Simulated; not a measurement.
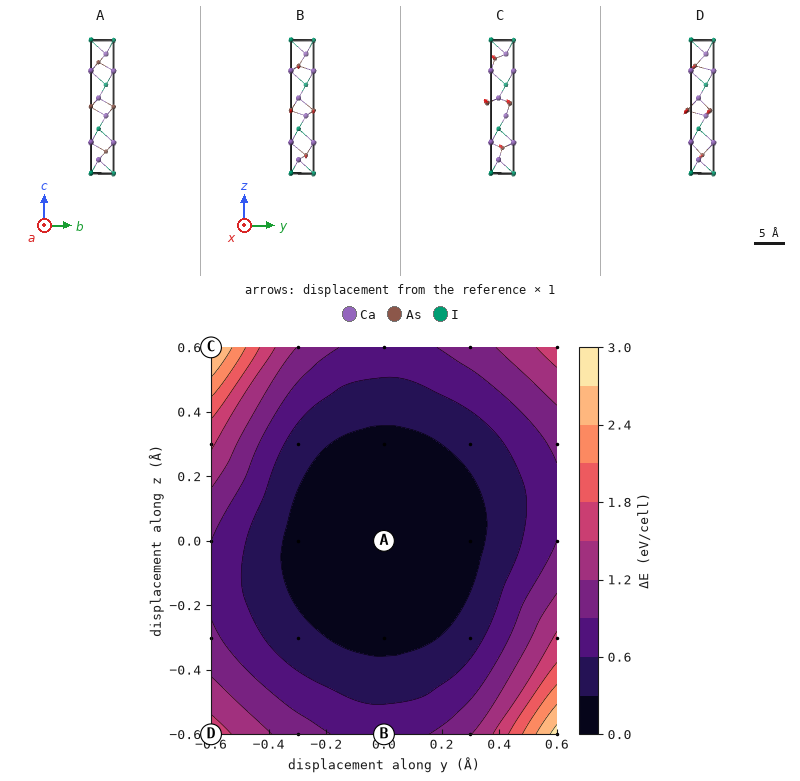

Energy scan for solid Ca2AsI (R-3m), in which the As atom (one in each cell of 4 atoms) is moved over the plane of the Cartesian directions y and z, all else fixed. The map is interpolated between the computed points (dots). The lettered frames are marked on it. The picture is a ball-and-stick view of the conventional cell (3 times the calculation's cell), seen nearly along the normal of the scanned plane. Red arrows: displacements from the reference. Lengths and directions refer to the drawn axes.

All numbers below come from an electronic-structure code, DFT LDA, scalar-relativistic, plane waves, PAW. (plane-wave cutoff 420 eV; k-point mesh 6 × 6 × 6; occupations gaussian; smearing width 0.05 eV; no spin polarisation). Energies (free energies at the smearing named) are counted from the cell as listed in its source, which wasn't relaxed.

> Describe the energy landscape.

In pairs of (displacement along y (Å); displacement along z (Å)): the lowest computed point lies at (0.00, 0.00) (0.00 eV/cell), the highest at (−0.60, 0.60), (0.60, −0.60) (2.84 eV/cell).  Over the ranges scanned the energy rises by about as much along both axes. The frames lie at A (0.00, 0.00): 0.00 eV/cell, B (0.00, −0.60): 0.79 eV/cell, C (−0.60, 0.60): 2.84 eV/cell, D (−0.60, −0.60): 1.65 eV/cell.

Timing: 13 of the runs behind this (LDA single point; inputs of 4 atoms) took 6.5 to 34 s of wall time each (median 23 s), on one thread of Arm Neoverse V2. Launch command: `dft run input.yaml --threads 1 --pin off --max-ram 2560MiB --backend cpu --events-out ev --progress --plain --runs-dir out`. The hosts were shared with other jobs. The program was a development build.
